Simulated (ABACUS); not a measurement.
## Geometry relaxation, with input and output: AgRh (part 3 of 3)

AgRh (P-6m2, 2 atoms in the cell); Kohn-Sham DFT of a periodic cell, PBE, PseudoDojo NC SR 0.4.1 PBE standard, no spin polarisation (ABACUS 3.10.1); cutoff 1210.91 eV, 8×8×4 k-mesh, fermi-dirac of 0.05 eV. The structure derives from a Materials Project entry. It belongs to a series of runs on one base structure; here: pressure_kbar = 0.

Geometry of the input (Å; fractional positions):
```
2.7776  0.0000  0.0000
-1.3888  2.4055  0.0000
0.0000  0.0000  4.8086
Ag 0.0000  0.0000  0.5000
Rh 0.6667  0.3333  0.0000
```

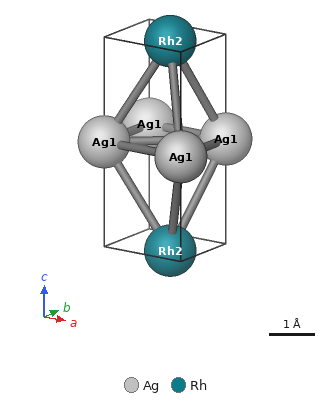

Figure 1. The geometry at step 2 of the log (ball-and-stick view of the cell of the calculation, seen slightly off an axis; atoms are numbered from 1 in the order of the input).

What the program printed, continued:
```
 Density error is 0.000175830274
                          Error Threshold = 0.000000734062
----------------------------------------------------------
     Energy           Rydberg                 eV
----------------------------------------------------------
 E_KohnSham     -544.5771163393      -7409.3517826240
 E_Harris       -544.5508618833      -7408.9945724242
 E_Fermi        1.3688443816         18.6240832654
----------------------------------------------------------

[... 4 further cycles ...]
 PW ALGORITHM --------------- ION=   3  ELEC=   6--------------------------------

 Density error is 0.000000001834
                          Error Threshold = 0.000000000048
----------------------------------------------------------
     Energy           Rydberg                 eV
----------------------------------------------------------
 E_KohnSham     -544.5772015324      -7409.3529417353
 E_KS(sigma->0) -544.5761389861      -7409.3384850510
 E_Harris       -544.5766458310      -7409.3453810291
 E_band         -24.7506403554       -336.7497379816
 E_one_elec     -176.5133502150      -2401.5873359936
 E_Hartree      110.9382505435       1509.3923335425
 E_xc           -84.1384004333       -1144.7616664979
 E_Ewald        -394.8615763350      -5372.3673594178
 E_entropy(-TS) -0.0021250926        -0.0289133686
 E_descf        0.0000000000         0.0000000000
 E_exx          0.0000000000         0.0000000000
 E_Fermi        1.3678680490         18.6107995779
----------------------------------------------------------

 charge density convergence is achieved
 final etot is -7409.35294173531 eV
 EFERMI = 18.61079957788 eV

 STATE ENERGY(eV) AND OCCUPATIONS    NSPIN == 1
[... levels at 8 further k points ...]

------------------------------------------------------------------------------------------
 TOTAL-FORCE (eV/Angstrom)
------------------------------------------------------------------------------------------
                       Ag1         0.0000000000         0.0000000000         0.0000000000
                       Rh1         0.0000000000         0.0000000000         0.0000000000
------------------------------------------------------------------------------------------

----------------------------------------------------------------
 TOTAL-STRESS (KBAR)
----------------------------------------------------------------
         7.3056266712        -0.0000000000         0.0000000000
         0.0000000000         7.3056266709         0.0000000000
        -0.0000000000         0.0000000000        -6.5723606112
----------------------------------------------------------------
 TOTAL-PRESSURE: 2.679631 KBAR

 Largest gradient in force is 0.000000 eV/A.
 Threshold is 0.005000 eV/A.

 Largest gradient in stress is 7.305627 kbar.
 Threshold is 0.500000 kbar.

 Relaxation is not converged yet!
DIRECT COORDINATES
    atom                   x                   y                   z     mag                  vx                  vy                  vz
taud_Ag1            0.0000000000        0.0000000000        0.5000000000  0.0000        0.0000000000        0.0000000000        0.0000000000
taud_Rh1            0.6666666667        0.3333333333        0.0000000000  0.0000        0.0000000000        0.0000000000        0.0000000000

                          Volume (Bohr^3) = 213.483324
                             Volume (A^3) = 31.634927

 Lattice vectors: (Cartesian coordinate: in unit of a_0)
            +2.773630           -0.000000           -0.000000
            -1.386815           +2.402034           +0.000000
            +0.000000           +0.000000           +4.748316
 Reciprocal vectors: (Cartesian coordinate: in unit of 2 pi/a_0)
            +0.360538           +0.208157           -0.000000
            +0.000000           +0.416314           -0.000000
            +0.000000           -0.000000           +0.210601

 -------------------------------------------
 STEP OF RELAXATION : 4
 -------------------------------------------

[... set-up of the moved cell ...]

 PW ALGORITHM --------------- ION=   4  ELEC=   1--------------------------------
 Notice: Threshold on eigenvalues was too large.
 hsover_error=0.360000 > DRHO=0.000045
 Origin diag ethr = 0.010000
 New diag ethr = 0.000000

 Density error is 0.000035978518
                          Error Threshold = 0.000000125478
----------------------------------------------------------
     Energy           Rydberg                 eV
----------------------------------------------------------
 E_KohnSham     -544.5772353624      -7409.3534020158
 E_Harris       -544.5949738082      -7409.5947459518
 E_Fermi        1.3660538257         18.5861158042
----------------------------------------------------------

[... 3 further cycles ...]
 PW ALGORITHM --------------- ION=   4  ELEC=   5--------------------------------

 Density error is 0.000000003075
                          Error Threshold = 0.000000000429
----------------------------------------------------------
     Energy           Rydberg                 eV
----------------------------------------------------------
 E_KohnSham     -544.5772525583      -7409.3536359784
 E_KS(sigma->0) -544.5761923660      -7409.3392113223
 E_Harris       -544.5771310618      -7409.3519829337
 E_band         -24.7817852293       -337.1734857303
 E_one_elec     -176.5422698115      -2401.9808072892
 E_Hartree      110.9356949636       1509.3575630954
 E_xc           -84.1366531299       -1144.7378932156
 E_Ewald        -394.8319041961      -5371.9636492567
 E_entropy(-TS) -0.0021203846        -0.0288493123
 E_descf        0.0000000000         0.0000000000
 E_exx          0.0000000000         0.0000000000
 E_Fermi        1.3664688616         18.5917626569
----------------------------------------------------------

 charge density convergence is achieved
 final etot is -7409.35363597843 eV
 EFERMI = 18.59176265692 eV

 STATE ENERGY(eV) AND OCCUPATIONS    NSPIN == 1
[... levels at 8 further k points ...]

------------------------------------------------------------------------------------------
 TOTAL-FORCE (eV/Angstrom)
------------------------------------------------------------------------------------------
                       Ag1         0.0000000000         0.0000000000         0.0000000000
                       Rh1         0.0000000000         0.0000000000         0.0000000000
------------------------------------------------------------------------------------------

----------------------------------------------------------------
 TOTAL-STRESS (KBAR)
----------------------------------------------------------------
         0.6243705666         0.0000000000         0.0000000000
         0.0000000000         0.6243705666        -0.0000000000
         0.0000000000        -0.0000000000        -0.2613740758
----------------------------------------------------------------
 TOTAL-PRESSURE: 0.329122 KBAR

 Largest gradient in force is 0.000000 eV/A.
 Threshold is 0.005000 eV/A.

 Largest gradient in stress is 0.624371 kbar.
 Threshold is 0.500000 kbar.

 Relaxation is not converged yet!
DIRECT COORDINATES
    atom                   x                   y                   z     mag                  vx                  vy                  vz
taud_Ag1            0.0000000000        0.0000000000        0.5000000000  0.0000        0.0000000000        0.0000000000        0.0000000000
taud_Rh1            0.6666666667        0.3333333333        0.0000000000  0.0000        0.0000000000        0.0000000000        0.0000000000

                          Volume (Bohr^3) = 213.491919
                             Volume (A^3) = 31.636201

 Lattice vectors: (Cartesian coordinate: in unit of a_0)
            +2.774117           -0.000000           -0.000000
            -1.387058           +2.402455           +0.000000
            +0.000000           +0.000000           +4.746842
 Reciprocal vectors: (Cartesian coordinate: in unit of 2 pi/a_0)
            +0.360475           +0.208120           -0.000000
            +0.000000           +0.416241           -0.000000
            +0.000000           -0.000000           +0.210666

 -------------------------------------------
 STEP OF RELAXATION : 5
 -------------------------------------------

[... set-up of the moved cell ...]

 PW ALGORITHM --------------- ION=   5  ELEC=   1--------------------------------
 Notice: Threshold on eigenvalues was too large.
 hsover_error=0.360000 > DRHO=0.000003
 Origin diag ethr = 0.010000
 New diag ethr = 0.000000

 Density error is 0.000003381664
                          Error Threshold = 0.000000008872
----------------------------------------------------------
     Energy           Rydberg                 eV
----------------------------------------------------------
 E_KohnSham     -544.5772514470      -7409.3536208580
 E_Harris       -544.5684420725      -7409.2337631683
 E_Fermi        1.3664761036         18.5918611896
----------------------------------------------------------

[... 3 further cycles ...]
 PW ALGORITHM --------------- ION=   5  ELEC=   5--------------------------------

 Density error is 0.000000000447
                          Error Threshold = 0.000000000100
----------------------------------------------------------
     Energy           Rydberg                 eV
----------------------------------------------------------
 E_KohnSham     -544.5772527925      -7409.3536391649
 E_KS(sigma->0) -544.5761926240      -7409.3392148323
 E_Harris       -544.5772688316      -7409.3538573871
 E_band         -24.7838668511       -337.2018076480
 E_one_elec     -176.5444235889      -2402.0101109349
 E_Hartree      110.9355735382       1509.3559110170
 E_xc           -84.1365293687       -1144.7362093584
 E_Ewald        -394.8297530361      -5371.9343812233
 E_entropy(-TS) -0.0021203370        -0.0288486654
 E_descf        0.0000000000         0.0000000000
 E_exx          0.0000000000         0.0000000000
 E_Fermi        1.3663736332         18.5904670087
----------------------------------------------------------

 charge density convergence is achieved
 final etot is -7409.35363916495 eV
 EFERMI = 18.59046700868 eV

 STATE ENERGY(eV) AND OCCUPATIONS    NSPIN == 1
 1/8 kpoint (Cartesian) = 0.00000 0.00000 0.00000 (3069 pws)
       1     -73.016423       0.007812
       2     -59.334576       0.007812
       3     -36.479470       0.007812
       4     -36.395140       0.007812
       5     -36.395140       0.007812
       6     -27.089008       0.007812
       7     -27.060055       0.007812
       8     -27.060055       0.007812
       9      11.321352       0.007812
      10      12.797101       0.007812
      11      14.298876       0.007812
      12      14.298876       0.007812
      13      15.361150       0.007812
      14      15.458435       0.007812
      15      15.458435       0.007812
      16      16.795706       0.007812
      17      16.795706       0.007812
      18      18.703605       0.000736
      19      18.703605       0.000736
      20      18.816855       0.000084
      21      24.193494       0.000000
      22      35.338211       0.000000

 2/8 kpoint (Cartesian) = -0.04506 0.02602 0.00000 (3071 pws)
       1     -73.013379       0.046875
       2     -59.327268       0.046875
       3     -36.475703       0.046875
       4     -36.424461       0.046875
       5     -36.402461       0.046875
       6     -27.120285       0.046875
       7     -27.081276       0.046875
       8     -27.074591       0.046875
       9      11.804001       0.046875
      10      13.068033       0.046875
      11      14.127495       0.046875
      12      14.563086       0.046875
      13      15.024801       0.046875
      14      15.366656       0.046875
      15      15.626242       0.046875
      16      16.609495       0.046875
      17      17.144506       0.046875
      18      17.411500       0.046875
      19      18.676368       0.007131
      20      20.764143       0.000000
      21      24.231002       0.000000
      22      34.727189       0.000000

 3/8 kpoint (Cartesian) = -0.09012 0.05203 0.00000 (3092 pws)
       1     -73.006022       0.046875
       2     -59.309588       0.046875
       3     -36.494896       0.046875
       4     -36.466603       0.046875
       5     -36.420101       0.046875
       6     -27.264212       0.046875
       7     -27.109540       0.046875
       8     -27.062566       0.046875
       9      12.794143       0.046875
      10      13.434658       0.046875
      11      14.163543       0.046875
      12      14.322345       0.046875
      13      15.153031       0.046875
      14      15.250670       0.046875
      15      15.755331       0.046875
      16      16.593490       0.046875
      17      17.016085       0.046875
      18      18.074115       0.046873
      19      18.608323       0.019296
      20      23.203550       0.000000
      21      24.464478       0.000000
      22      30.518929       0.000000

 4/8 kpoint (Cartesian) = -0.13518 0.07805 0.00000 (3082 pws)
       1     -72.998657       0.046875
       2     -59.291854       0.046875
       3     -36.564841       0.046875
       4     -36.457495       0.046875
       5     -36.437694       0.046875
       6     -27.406084       0.046875
       7     -27.144290       0.046875
       8     -27.043791       0.046875
       9      12.715758       0.046875
      10      13.488065       0.046875
      11      13.814360       0.046875
      12      14.949476       0.046875
      13      15.357393       0.046875
      14      16.027818       0.046875
      15      16.083664       0.046875
      16      16.087987       0.046875
      17      18.537791       0.034755
      18      18.606177       0.019785
      19      19.179172       0.000000
      20      24.827160       0.000000
      21      25.777568       0.000000
      22      26.631640       0.000000

 5/8 kpoint (Cartesian) = 0.18024 0.31218 0.00000 (3074 pws)
       1     -72.995604       0.023438
       2     -59.284492       0.023438
       3     -36.593672       0.023438
       4     -36.453720       0.023438
       5     -36.444967       0.023438
       6     -27.464274       0.023438
       7     -27.158624       0.023438
       8     -27.035995       0.023438
       9      12.567132       0.023438
      10      13.244799       0.023438
      11      13.852271       0.023438
      12      14.867819       0.023438
      13      15.488207       0.023438
      14      15.908837       0.023438
      15      16.384072       0.023438
      16      16.920151       0.023437
      17      18.508028       0.019658
      18      19.714893       0.000000
      19      20.437640       0.000000
      20      22.638714       0.000000
      21      27.178578       0.000000
      22      27.413250       0.000000

 6/8 kpoint (Cartesian) = -0.04506 0.07805 0.00000 (3068 pws)
       1     -73.008178       0.046875
       2     -59.314771       0.046875
       3     -36.471107       0.046875
       4     -36.469269       0.046875
       5     -36.418170       0.046875
       6     -27.215617       0.046875
       7     -27.106065       0.046875
       8     -27.068053       0.046875
       9      12.651985       0.046875
      10      13.468063       0.046875
      11      13.847405       0.046875
      12      14.434674       0.046875
      13      15.145923       0.046875
      14      15.165130       0.046875
      15      16.036902       0.046875
      16      16.347304       0.046875
      17      16.840368       0.046875
      18      17.926086       0.046875
      19      18.566970       0.028845
      20      22.548411       0.000000
      21      24.383962       0.000000
      22      32.901450       0.000000

[... levels at 2 further k points ...]

------------------------------------------------------------------------------------------
 TOTAL-FORCE (eV/Angstrom)
------------------------------------------------------------------------------------------
                       Ag1         0.0000000000         0.0000000000         0.0000000000
                       Rh1         0.0000000000         0.0000000000         0.0000000000
------------------------------------------------------------------------------------------

----------------------------------------------------------------
 TOTAL-STRESS (KBAR)
----------------------------------------------------------------
         0.2663846977         0.0000000000         0.0000000000
         0.0000000000         0.2663846977        -0.0000000000
        -0.0000000000         0.0000000000         0.2963231587
----------------------------------------------------------------
 TOTAL-PRESSURE: 0.276364 KBAR

 Largest gradient in force is 0.000000 eV/A.
 Threshold is 0.005000 eV/A.

 Largest gradient in stress is 0.296323 kbar.
 Threshold is 0.500000 kbar.

 Relaxation is converged!

 --------------------------------------------
 !FINAL_ETOT_IS -7409.3536391649477082 eV
 --------------------------------------------
```

Trajectory as extended XYZ (Å, eV, eV/Å), 5 frames, from step=0 to step=4:
```
2
Lattice="2.7776 0.0000 0.0000 -1.3888 2.4055 0.0000 0.0000 0.0000 4.8086" Properties=species:S:1:pos:R:3:forces:R:3 step=0 energy=-7409.34896 pressure_GPa=-2.15
Ag    0.0000    0.0000    2.4043    0.0000   0.0000   0.0000
Rh    1.3888    0.8018    0.0000    0.0000   0.0000   0.0000
2
Lattice="2.7556 -0.0000 0.0000 -1.3778 2.3864 0.0000 0.0000 0.0000 4.7295" Properties=species:S:1:pos:R:3:forces:R:3 step=1 energy=-7409.34861 pressure_GPa=2.95
Ag    0.0000    0.0000    2.3648    0.0000   0.0000   0.0000
Rh    1.3778    0.7955    0.0000    0.0000   0.0000   0.0000
2
Lattice="2.7667 -0.0000 -0.0000 -1.3833 2.3960 0.0000 0.0000 0.0000 4.7694" Properties=species:S:1:pos:R:3:forces:R:3 step=2 energy=-7409.35294 pressure_GPa=0.27
Ag    0.0000    0.0000    2.3847    0.0000   0.0000   0.0000
Rh    1.3833    0.7987    0.0000    0.0000   0.0000   0.0000
2
Lattice="2.7736 -0.0000 -0.0000 -1.3868 2.4020 0.0000 0.0000 0.0000 4.7483" Properties=species:S:1:pos:R:3:forces:R:3 step=3 energy=-7409.35364 pressure_GPa=0.03
Ag    0.0000    0.0000    2.3742    0.0000   0.0000   0.0000
Rh    1.3868    0.8007    0.0000    0.0000   0.0000   0.0000
2
Lattice="2.7741 -0.0000 -0.0000 -1.3871 2.4025 0.0000 0.0000 0.0000 4.7468" Properties=species:S:1:pos:R:3:forces:R:3 step=4 energy=-7409.35364 pressure_GPa=0.03
Ag    0.0000    0.0000    2.3734    0.0000   0.0000   0.0000
Rh    1.3871    0.8008    0.0000    0.0000   0.0000   0.0000
```

Summary:

| quantity | value |
| --- | --- |
| outcome | converged |
| space group (tolerance 0.01 Å) | P-6m2 (187) |
| electrons treated | 36 |
| free energy | −7409.3536 eV |
| Fermi energy | 18.590 eV |
| gap on the k-point mesh | none (metallic) |
| pressure | 0.03 GPa |
| final volume | 31.64 Å³ |
| largest force (length of the vector) at the end | under 0.001 eV/Å |
| final cell | a = 2.774 Å, b = 2.774 Å, c = 4.747 Å, α = 90.00°, β = 90.00°, γ = 120.00° |
| hardware | 4 threads of Intel Xeon (Granite Rapids), 128 GiB of memory available, shared host |
